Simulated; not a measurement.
Single-point calculation of Zr$_{15}$CuO$_{32}$ (charge −1) (part 1 of 3)

Zr$_{15}$CuO$_{32}$ (defect cell, 48 atoms in the cell, total charge −1), computed with DFT PBE, scalar-relativistic, plane waves, PAW, spin-polarised.

The structure derives from an entry of the Crystallography Open Database.

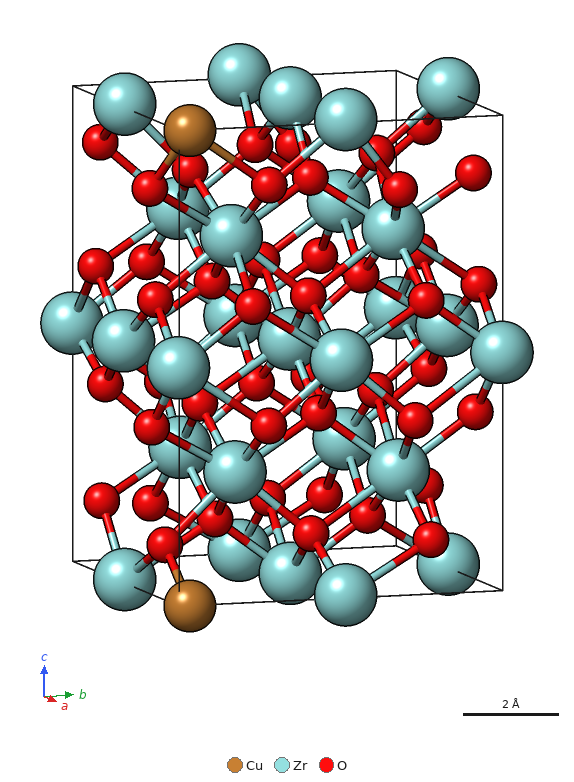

*The input geometry (ball-and-stick view of the cell of the calculation, seen slightly off an axis). An atom can appear more than once, as a periodic image.*

**Input file**
```yaml
crystal:
  lattice:
    - [3.5961, -3.5961, -5.177]
    - [3.5961, -3.5961, 5.177]
    - [-7.1922, -7.1922, 0.0]
  atoms:
    - { symbol: Cu, position: [-0.0365107279, 0.0452056057, -0.004775517], spin: 0.33 }
    - { symbol: Zr, position: [0.5067571163, 0.5057190803, 0.0059363064] }
    - { symbol: Zr, position: [0.7509910449, 0.7434336043, 0.7469081262] }
    - { symbol: Zr, position: [0.2413969628, 0.2455407721, 0.7575019322] }
    - { symbol: Zr, position: [0.5096244194, 0.5022100068, 0.4994385212] }
    - { symbol: Zr, position: [-0.0127417527, 0.0019851638, 0.4998498419] }
    - { symbol: Zr, position: [0.2591686842, 0.2465059961, 0.2561929773] }
    - { symbol: Zr, position: [0.7729407911, 0.7519719552, 0.2404604224] }
    - { symbol: Zr, position: [0.7380992003, 0.2474317732, 0.7463935277] }
    - { symbol: Zr, position: [0.2399942638, 0.7426602454, 0.7564406505] }
    - { symbol: Zr, position: [0.4825766734, -0.0018110595, 0.5092181781] }
    - { symbol: Zr, position: [0.0080486955, 0.4989540974, 0.5016730297] }
    - { symbol: Zr, position: [0.2579762069, 0.7538291869, 0.2578877093] }
    - { symbol: Zr, position: [0.7525893734, 0.2539739597, 0.2504724136] }
    - { symbol: Zr, position: [0.0220482399, 0.5074689224, 0.0089670437] }
    - { symbol: Zr, position: [0.4891445762, -0.0002555795, 0.0077571648] }
    - { symbol: O, position: [0.7960590664, 0.9766184295, 0.8600437523], spin: 0.2 }
    - { symbol: O, position: [0.2786415095, 0.471985285, 0.8872486104] }
    - { symbol: O, position: [0.5128464054, 0.7229744069, 0.627159199] }
    - { symbol: O, position: [0.0153423863, 0.2230261796, 0.6242678068] }
    - { symbol: O, position: [0.2784438066, 0.4766450158, 0.3856182493] }
    - { symbol: O, position: [0.7868361841, 0.9854174111, 0.3564977727] }
    - { symbol: O, position: [0.0439762858, 0.2256213669, 0.1189902782], spin: 0.2 }
    - { symbol: O, position: [0.5378059083, 0.7342453867, 0.1234760854] }
    - { symbol: O, position: [0.5066262144, 0.1961984571, 0.8652895379] }
    - { symbol: O, position: [0.0017673601, 0.6810206719, 0.8540861156] }
    - { symbol: O, position: [0.2728037432, 0.9814484368, 0.646949649] }
    - { symbol: O, position: [0.7726109847, 0.4740604798, 0.6159000399] }
    - { symbol: O, position: [0.0228784076, 0.7218923489, 0.3690621977] }
    - { symbol: O, position: [0.5272794348, 0.2193304483, 0.3748881783] }
    - { symbol: O, position: [0.7842168671, 0.478777419, 0.1165662595] }
    - { symbol: O, position: [0.3078564978, 0.9884818266, 0.156789757] }
    - { symbol: O, position: [0.9662626461, 0.2897299224, 0.8728744802], spin: 0.26 }
    - { symbol: O, position: [0.4664703522, 0.7865193245, 0.8771327613] }
    - { symbol: O, position: [0.7206767685, 0.0182218594, 0.6176100246] }
    - { symbol: O, position: [0.2165171486, 0.5137519666, 0.6379492075] }
    - { symbol: O, position: [0.4825053654, 0.7776446502, 0.3800428316] }
    - { symbol: O, position: [0.9843686171, 0.2822132781, 0.3681136549] }
    - { symbol: O, position: [0.2395071122, 0.5239144405, 0.1383084658] }
    - { symbol: O, position: [0.7462362805, 0.0393132608, 0.1036700826] }
    - { symbol: O, position: [0.6862637019, 0.5086968297, 0.8557531372] }
    - { symbol: O, position: [0.1872108079, 0.0234705111, 0.8984100654], spin: 0.2 }
    - { symbol: O, position: [0.4711547808, 0.275536338, 0.6246535832] }
    - { symbol: O, position: [0.9749858686, 0.771789284, 0.6156190834] }
    - { symbol: O, position: [0.2252456766, 0.0267377457, 0.3933425642] }
    - { symbol: O, position: [0.7236677387, 0.5217836421, 0.3628767935] }
    - { symbol: O, position: [0.9948054045, 0.7797576276, 0.1139472387], spin: 0.15 }
    - { symbol: O, position: [0.4884397387, 0.2793339166, 0.1258119864] }
magnetization:
  spin_polarized: true
total_charge: -1
basis:
  ecutwfc: 420
  fft_grid_basis: typed
kpoints:
  mp_grid: { grid: [2, 2, 1] }
hamiltonian:
  xc: pbe
  pseudopotentials: { kind: paw }
scf:
  occupations: { method: gaussian, width: 0.05 }
output:
  forces: true
  stress: false
  eigenvalues: true
  bader: true
  write_density: true
  volumetric_format: npy
  populations: true
```

Machine: 4 threads of Intel Xeon (Granite Rapids), 32 GiB of memory available, shared host.

Launch command:
```bash
dft run input.yaml --threads 4 --pin off --max-ram 10240MiB --backend cpu --events-out ev --progress --plain --runs-dir out
```

**The program's output**
```
Engine: dft, x86_64-unknown-linux-gnu
Pseudopotentials: kind: paw
Pseudopotential: Cu, paw, valence charge 19, recommended cutoff 420 eV (normal), Cu.paw
Pseudopotential: Zr, paw, valence charge 12, recommended cutoff 420 eV (normal), Zr.paw
Pseudopotential: O, paw, valence charge 6, recommended cutoff 420 eV (normal), O.paw
Functional definition: PBE
  parameter kappa = 0.804
  parameter beta = 0.06672455060314922
  exchange = pbe_x(kappa = kappa, mu = beta*pi^2/3)
  correlation = pbe_c(beta = beta)
Crystal: 48 atoms, lattice volume = 535.589 Å³
Basis set: ecut = 420 eV, 10397 PW (Γ), exchange–correlation on 100×100×144 points (8 copies of the dense FFT grid, shifted against one another)
Bands: 245, of which v1, the nominal top of the filled ones, is band 196 counted from 1 (195 counted from 0)
Symmetry: 1 space group operations
Space group: P1 (ITA 1), of the structure as read, at distance tolerance 8.1e-5 Å
Magnetic group: BNS 1.1 (UNI 1), of the structure as read, at distance tolerance 8.1e-5 Å
k-points: 4
Non-local potential: Cu, projectors of the file, l = 0: 3, l = 1: 2, l = 2: 3, l = 3: 1
Non-local potential: Zr, projectors of the file, l = 0: 3, l = 1: 2, l = 2: 2, l = 3: 2
Non-local potential: O, projectors of the file, l = 0: 2, l = 1: 2, l = 2: 1
PAW form: soft (Blöchl's): semilocal exchange-correlation on the pseudo side does not see the compensation charge
PAW one-centre angular grid: Cu, 590 points (default); XC on 64 Gauss nodes
PAW one-centre angular grid: Zr, 590 points (default); XC on 64 Gauss nodes
PAW one-centre angular grid: O, 110 points (default); XC on 64 Gauss nodes
Initial density: superposition of atomic densities (chi_scale 0.1, normalization cell, long waves kept (reshape's long-wave potential 0.19 eV rms))
Starting moments: Σ|m| = 1.34 μB on 6 of 48 sites
Initial wavefunctions: pseudopotential atomic-orbital guess
Functional: x = pbe(κ = 0.804, μ = 0.2195149727645171), c = pbe(β = 0.06672455060314922)
SCF iter   1: F=—  HF=-87598.169493 eV  |F-HF|=—  |Δ(HF+E_count)|=         —  Δρ=4.30e-2 (↑4.30e-2 ↓4.01e-2)  dr2=4.49e1  dr2_m=1.52e-1  M=0.000 μB ∫|m|=0.239 μB  β_m=0.30  ethr=3.10e-3  ⟨swp⟩=5.0  Hψ=6284  notcnv=0  defer=98
Mixer restart at iter 1: flushing history
preconditioner: auto → Resta (q_TF=auto, 2.590 Å⁻¹)  ε∞=6.6  [insulator: Δε(μ)=0.220 eV  Ē_g=11.066 eV  σ=0.050 eV  W_gap=1.00  n_scr=144 (ndim 8)  ℏωp=26.1 eV  f_vac=0.000  D(μ)=0.08/eV (n_scr^D=0)  ε∞_Penn≈6.6]
spin=Collinear: Resta preconditioning applied to the charge; magnetization (m = ρ↑ − ρ↓) channel mixes plain (no charge-response kernel on spin).
SCF iter   2: F=—  HF=-87595.058158 eV  |F-HF|=—  |Δ(HF+E_count)|=    3.11e0  Δρ=2.54e-2 (↑2.54e-2 ↓2.39e-2)  dr2=1.03e1  dr2_m=5.32e-2  M=0.287 μB ∫|m|=0.360 μB  β_m=0.33  ethr=3.10e-3  ⟨swp⟩=2.8  Hψ=3890  notcnv=0  defer=332
SCF iter   3: F=—  HF=-87595.795452 eV  |F-HF|=—  |Δ(HF+E_count)|=   7.37e-1  Δρ=1.96e-2 (↑1.91e-2 ↓1.96e-2)  dr2=7.27e0  dr2_m=5.68e-2  M=0.000 μB ∫|m|=0.124 μB  β_m=0.38  ethr=2.63e-3  ⟨swp⟩=2.5  Hψ=3898  notcnv=0  defer=322
SCF iter   4: F=—  HF=-87599.578084 eV  |F-HF|=—  |Δ(HF+E_count)|=    3.78e0  Δρ=8.86e-3 (↑8.01e-3 ↓8.86e-3)  dr2=1.35e0  dr2_m=1.01e-2  M=0.023 μB ∫|m|=0.084 μB  β_m=0.54  ethr=1.86e-3  ⟨swp⟩=2.0  Hψ=2928  notcnv=0  defer=334
SCF iter   5: F=—  HF=-87600.495230 eV  |F-HF|=—  |Δ(HF+E_count)|=   9.17e-1  Δρ=4.09e-3 (↑4.09e-3 ↓3.89e-3)  dr2=2.97e-1  dr2_m=4.45e-3  M=0.078 μB ∫|m|=0.146 μB  β_m=0.65  ethr=3.43e-4  ⟨swp⟩=2.5  Hψ=3300  notcnv=0  defer=312
SCF iter   6: F=—  HF=-87600.594191 eV  |F-HF|=—  |Δ(HF+E_count)|=         —  Δρ=4.63e-3 (↑4.63e-3 ↓3.18e-3)  dr2=8.05e-2  dr2_m=5.81e-2  M=0.001 μB ∫|m|=0.516 μB  β_m=0.65  ethr=7.58e-5  ⟨swp⟩=2.0  Hψ=2920  notcnv=0  defer=312
SCF iter   7: F=—  HF=-87600.615127 eV  |F-HF|=—  |Δ(HF+E_count)|=   2.09e-2  Δρ=2.77e-3 (↑2.77e-3 ↓1.86e-3)  dr2=1.48e-2  dr2_m=2.18e-2  M=0.000 μB ∫|m|=0.645 μB  β_m=0.83  ethr=2.05e-5  ⟨swp⟩=2.0  Hψ=3534  notcnv=0  defer=312
SCF iter   8: F=—  HF=-87600.629400 eV  |F-HF|=—  |Δ(HF+E_count)|=   1.43e-2  Δρ=1.10e-3 (↑1.10e-3 ↓9.60e-4)  dr2=1.67e-2  dr2_m=6.61e-4  M=0.000 μB ∫|m|=0.727 μB  β_m=0.72  ethr=3.78e-6  ⟨swp⟩=2.5  Hψ=3553  notcnv=0  defer=312
SCF iter   9: F=—  HF=-87600.627957 eV  |F-HF|=—  |Δ(HF+E_count)|=   1.44e-3  Δρ=3.94e-4 (↑3.94e-4 ↓3.62e-4)  dr2=2.85e-3  dr2_m=7.63e-5  M=0.000 μB ∫|m|=0.728 μB  β_m=0.70  ethr=3.78e-6  ⟨swp⟩=2.0  Hψ=3572  notcnv=0  defer=312
SCF iter  10: F=—  HF=-87600.627750 eV  |F-HF|=—  |Δ(HF+E_count)|=   2.07e-4  Δρ=1.37e-4 (↑1.37e-4 ↓1.31e-4)  dr2=3.57e-4  dr2_m=1.11e-5  M=0.000 μB ∫|m|=0.721 μB  β_m=0.81  ethr=7.26e-7  ⟨swp⟩=2.0  Hψ=2810  notcnv=0  defer=312
SCF iter  11: F=—  HF=-87600.627835 eV  |F-HF|=—  |Δ(HF+E_count)|=   8.48e-5  Δρ=6.97e-5 (↑6.97e-5 ↓6.32e-5)  dr2=6.08e-5  dr2_m=3.66e-6  M=0.000 μB ∫|m|=0.720 μB  β_m=0.75  ethr=9.12e-8  ⟨swp⟩=2.0  Hψ=3520  notcnv=0  defer=312
SCF iter  12: F=—  HF=-87600.627858 eV  |F-HF|=—  |Δ(HF+E_count)|=   2.30e-5  Δρ=4.00e-5 (↑3.45e-5 ↓4.00e-5)  dr2=1.63e-5  dr2_m=1.50e-6  M=0.000 μB ∫|m|=0.720 μB  β_m=0.88  ethr=1.55e-8  ⟨swp⟩=2.0  Hψ=3524  notcnv=0  defer=312
SCF iter  13: F=—  HF=-87600.627861 eV  |F-HF|=—  |Δ(HF+E_count)|=   3.35e-6  Δρ=2.52e-5 (↑2.52e-5 ↓2.51e-5)  dr2=9.19e-6  dr2_m=7.49e-8  M=0.000 μB ∫|m|=0.720 μB  β_m=0.75  ethr=4.15e-9  ⟨swp⟩=2.0  Hψ=3528  notcnv=0  defer=312
SCF iter  14: F=—  HF=-87600.627861 eV  |F-HF|=—  |Δ(HF+E_count)|=   3.65e-7  Δρ=9.23e-6 (↑7.91e-6 ↓9.23e-6)  dr2=1.09e-6  dr2_m=8.01e-8  M=0.000 μB ∫|m|=0.720 μB  β_m=0.74  ethr=2.34e-9  ⟨swp⟩=2.0  Hψ=3528  notcnv=0  defer=312
SCF iter  15: F=—  HF=-87600.627862 eV  |F-HF|=—  |Δ(HF+E_count)|=   5.38e-7  Δρ=6.63e-6 (↑6.63e-6 ↓6.12e-6)  dr2=5.97e-7  dr2_m=1.44e-8  M=0.000 μB ∫|m|=0.720 μB  β_m=0.69  ethr=2.77e-10  ⟨swp⟩=2.0  Hψ=3512  notcnv=0  defer=312
SCF iter  16: F=—  HF=-87600.627862 eV  |F-HF|=—  |Δ(HF+E_count)|=   7.85e-8  Δρ=2.71e-6 (↑2.70e-6 ↓2.71e-6)  dr2=1.06e-7  dr2_m=2.89e-9  M=0.000 μB ∫|m|=0.720 μB  β_m=0.84  ethr=1.52e-10  ⟨swp⟩=2.0  Hψ=3520  notcnv=0  defer=312
SCF iter  17: F=—  HF=-87600.627862 eV  |F-HF|=—  |Δ(HF+E_count)|=   3.50e-8  Δρ=9.59e-7 (↑8.94e-7 ↓9.59e-7)  dr2=1.33e-8  dr2_m=3.84e-10  M=0.000 μB ∫|m|=0.720 μB  β_m=0.83  ethr=2.71e-11  ⟨swp⟩=2.0  Hψ=3528  notcnv=0  defer=312
SCF iter  18: F=-87600.627862 eV  HF=-87600.627862 eV  |F-HF|=4.00e-9  |Δ(HF+E_count)|=  5.38e-10  Δρ=6.18e-7 (↑5.53e-7 ↓6.18e-7)  dr2=5.48e-9  dr2_m=1.63e-10  M=0.000 μB ∫|m|=0.720 μB  ethr=3.40e-12  ⟨swp⟩=9.9  Hψ=8854  notcnv=0
SCF 1 converged in 18 iterations: F = -87600.627862 eV  dr2 = 5.48e-9
  greatest PAW one-centre occupation: 1.000 electrons in one spin orbital (limit 2), on the Cu atom at site 0 (counted from 0), in its partial waves of l = 0
```

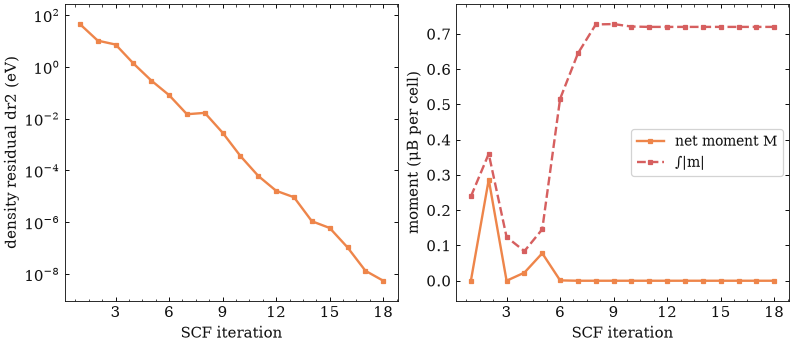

*Convergence of the self-consistent field: density residual dr2 and magnetic moment against the SCF iteration.*

The residual falls almost steadily, with no more than small rises. The net moment starts and ends at 0.0 μB per cell.

```
WARN: the starting moments were not kept: 2 of 6 ended reversed and 3 kept their direction, counting a site from 0.1 of the cell's largest site moment. The largest reversed, site 41 (counted from 0, in the order of the report's site_moments_mub), started with +0.2 μB and closes at -1.1e-1 μB in its sphere. The net magnetisation is 4.5e-9 μB in size, at most 0.1 of the 1.34 μB that the starting moments add up to as vectors. The SCF closed on another magnetic arrangement than the starting moments describe; that does not show which of the two is lower. To try another start: change the starting moments (crystal.atoms[].spin, magnetization.per_species, magnetization.initial_magnetization, or on a non-collinear deck that types none of these the spinor_matrix: blocks that start its atoms; where the total moment is fixed, keep their sum and leave initial_magnetization as it is; typed ones take the place of any that the run laid by itself, positive ones on a crystal's lanthanoids without a Hubbard term where scf.initial_density.shell_occupations: [] is typed); see also scf.mixing.spin_hold.
SCF converged after 18 iterations
Magnetization: 0.0000 μB (196.0000 up, 196.0000 down)
Absolute magnetization: 0.9184 μB (∫|ρ↑−ρ↓|, with the PAW one-centre terms)
Spin contamination: 0.5067 ħ² per cell (⟨S²⟩ above its minimum at these occupations)
```

The run behind this (48 atoms in its input) needed 96 s on 4 threads of Intel Xeon 6975P-C (Granite Rapids). The machine was shared, and the program was a development build.
